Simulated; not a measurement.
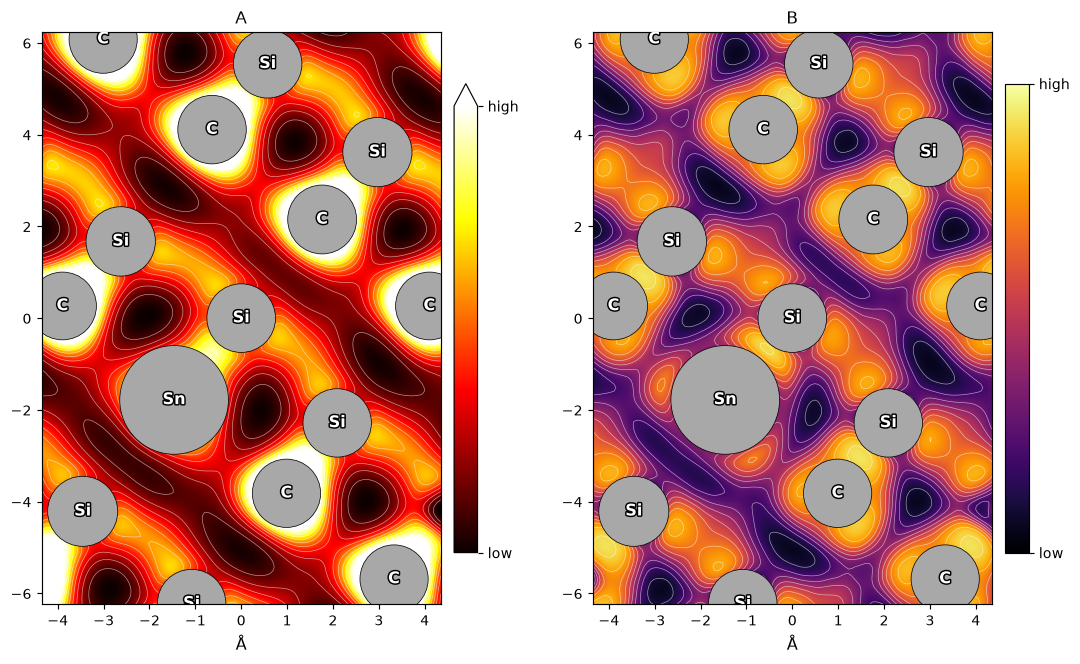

Si$_{24}$SnC$_{23}$ (cell charge −1, with a compensating background) (cell with a defect): 2 fields on the (011̄) plane of the calculation cell, with unlabelled colour scales. Grey discs cover the atomic cores.

The program warned that a starting moment wasn't kept; spin-polarised, but the moments vanished.

Computed with DFT PBE, scalar-relativistic, plane waves, PAW.

```
Si Sn C
1.0
    -6.18387    0.00000   -5.07429
     3.09194    5.35539   -5.07429
     3.09194   -5.35539   -5.07429
Si Sn C
24 1 23
Direct
  0.69270 0.35937 0.52604
  0.33481 0.00148 0.16814
  0.49739 0.16643 0.82782
  0.99448 0.16406 0.33310
  0.49976 0.66115 0.33073
  0.16300 0.33385 0.99799
  0.83506 0.00154 0.66787
  0.66718 0.83133 0.99633
  0.33487 0.50120 0.66839
  0.16466 0.82967 0.50052
  0.83453 0.50172 0.16820
  0.00019 0.66686 0.83352
  0.28663 0.15699 0.52602
  0.00623 0.82974 0.16478
  0.16307 0.99811 0.83956
  0.69269 0.95330 0.32366
  0.16642 0.49739 0.33368
  0.83072 0.16701 0.99975
  0.50035 0.83308 0.66405
  0.33144 0.67290 0.99641
  0.00183 0.33547 0.67443
  0.84110 0.66850 0.50214
  0.49033 0.35935 0.11996
  0.66880 0.50777 0.83517
  0.54119 0.20786 0.37452
  0.20943 0.87610 0.04276
  0.36881 0.03425 0.71663
  0.88330 0.03548 0.20092
  0.36758 0.54997 0.20214
  0.03895 0.20758 0.87816
  0.71509 0.86777 0.54867
  0.54091 0.71150 0.87228
  0.20110 0.38200 0.54843
  0.04483 0.70562 0.37424
  0.71534 0.38176 0.03444
  0.87543 0.54210 0.70876
  0.54278 0.38176 0.71953
  0.19637 0.03552 0.37461
  0.36886 0.20794 0.02970
  0.88620 0.20945 0.54842
  0.37581 0.70794 0.53939
  0.04127 0.37272 0.20914
  0.70605 0.04247 0.87460
  0.54127 0.86303 0.20219
  0.20788 0.54317 0.87502
  0.04169 0.87455 0.70984
  0.71509 0.55286 0.37611
  0.87650 0.70835 0.04122
```

> Which field does each panel show? The fields are: electron localisation function and valence pseudo-density.

Panel A: valence pseudo-density. Panel B: electron localisation function. From the grid: Si–Sn (2.31 Å): the density is about 0.7 e/Å³ at the midpoint; the ELF peaks at about 0.90 in the valence shell of Si, 0.9 Å from its nucleus, and is about 0.70 at the midpoint. Si–C (1.89 Å): ρ is about 0.88 e/Å³ halfway; the ELF peaks at about 0.95 between the atoms: a shared electron pair.

Timing: a run of the PBE relaxation behind this (48 atoms in its input) took 80 s on 4 threads of Arm Neoverse V1, with a peak memory of 1.7 GiB. Launch command: `dft run input.yaml --threads 4 --pin off --max-ram 6144MiB --backend cpu --events-out ev --progress --plain --runs-dir out`. The host was shared, and the program was a development build.
